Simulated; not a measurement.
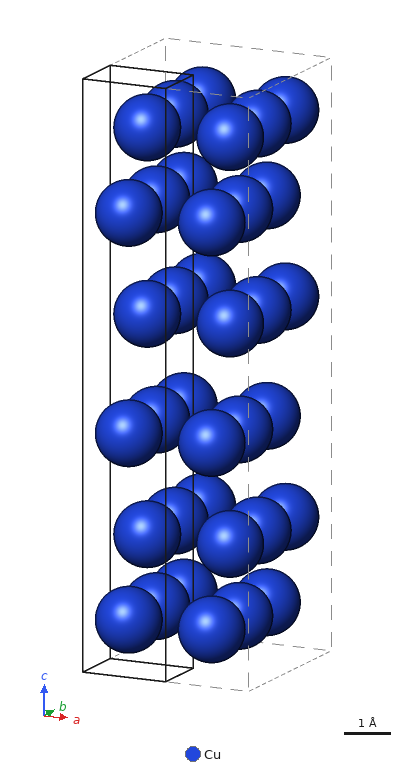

A spheres-only picture of a crystal structure, seen slightly off an axis. A 2×3×1 array of cells is drawn; the conventional unit cell has the solid edges.

What structure is drawn here?

- The element is copper.
- It is primitive hexagonal, space group P-3m1 (No. 164).
- The cell holds six atoms.
- Cu takes three kinds of site: 2d with nine Cu at about 2.5 Å; 2d with twelve Cu in an anticuboctahedral arrangement at about 2.5 Å; 2d with twelve Cu in an anticuboctahedral arrangement at about 2.5 Å.

Its origin is a structure listed in the Materials Project. The cell was then strained or its atoms displaced on purpose. It went into a calculation with the program.

At this level of theory the run's own cell isn't at rest (force components up to 0.7 eV/Å), so its distances can differ from those at equilibrium, the more so the softer the solid.

The PBEsol single point behind this (6 atoms in its input) took 41 s of wall time on 2 threads of Intel Xeon Platinum 8259CL (Skylake/Cascade Lake), with a peak memory of 1.3 GiB. The host was shared, so the time is rough. The program was a development build.
